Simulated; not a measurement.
Ta (slab)

Input

```
crystal:
  lattice:
    - [2.9274048677, 0.0, 0.0]
    - [0.0, 4.1399756664, 0.0]
    - [0.0, 0.0, 18.3911073015]
  atoms:
    - { symbol: Ta, position: [0.5, 0.5, 0.3806187352] }
    - { symbol: Ta, position: [0.0, 0.0, 0.4602062451] }
    - { symbol: Ta, position: [0.5, 0.5, 0.5397937549] }
    - { symbol: Ta, position: [0.0, 0.0, 0.6193812648] }
basis:
  ecutwfc: 420
kpoints:
  mp_grid: { grid: [10, 7, 1] }
hamiltonian:
  xc: lda
  pseudopotentials: { kind: paw, paw: { folder: soft_1 } }
scf:
  occupations: { method: gaussian, width: 0.1 }
output:
  forces: true
  eigenvalues: true
  write_density: true
  write_potential: true
  elf: true
  volumetric_format: npy
relax:
  adjacent_minimum: "off"
  f_tol: 0.03
  max_steps: 50
  constraints: [{ sites: [0, 1] }]
efield:
  axis: 3
  dipole_correction: true
  ramp_width: 0.04
```

Run with:

```sh
dft run input.yaml --threads 1 --pin off --max-ram 3072MiB --backend cpu --events-out ev --progress --plain --runs-dir out
```

The fields are those of the run's last geometry, not of the input's.

Relaxed with some atoms held in place (force components of up to 1.8 eV/Å remain on those); PAW files of the earlier set (soft_1).

Computed with an electronic-structure code, DFT LDA, scalar-relativistic, plane waves, PAW.

Question: What will maps of the valence pseudo-density and electron localisation function show?

Answer: Ta–Ta (2.75 Å): the density is about 0.39 e/Å³ at the midpoint; the ELF is about 0.35 at the midpoint.

Question: Does the calculation make it a metal, or give it a gap?

Answer: It has no gap at the Fermi level at this level of theory.

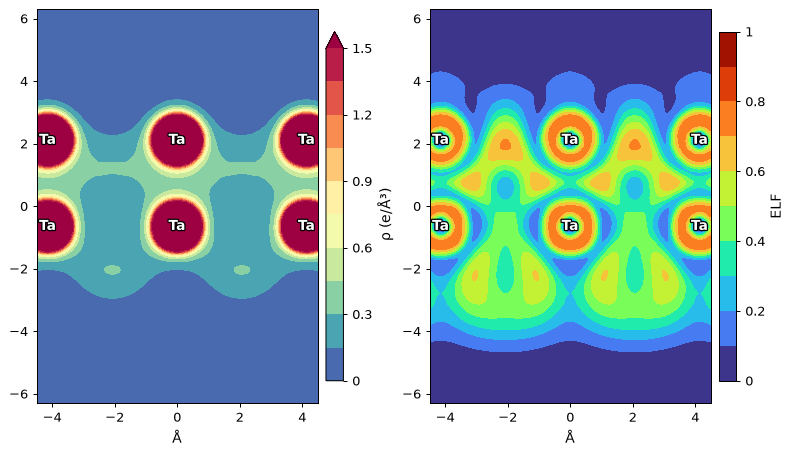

Computed valence pseudo-density and electron localisation function on the (100) plane of the calculation cell, a cut from vacuum to vacuum, in this order. 

The density is the valence pseudo-density of a PAW calculation; it isn't the true density close to the nuclei.

Cost: the LDA relaxation behind this (4 atoms in its input) needed 16 s on one thread of AMD EPYC 9R45 (Zen 5), with a peak memory of 0.5 GiB. The host was shared with other jobs. The program was a development build.
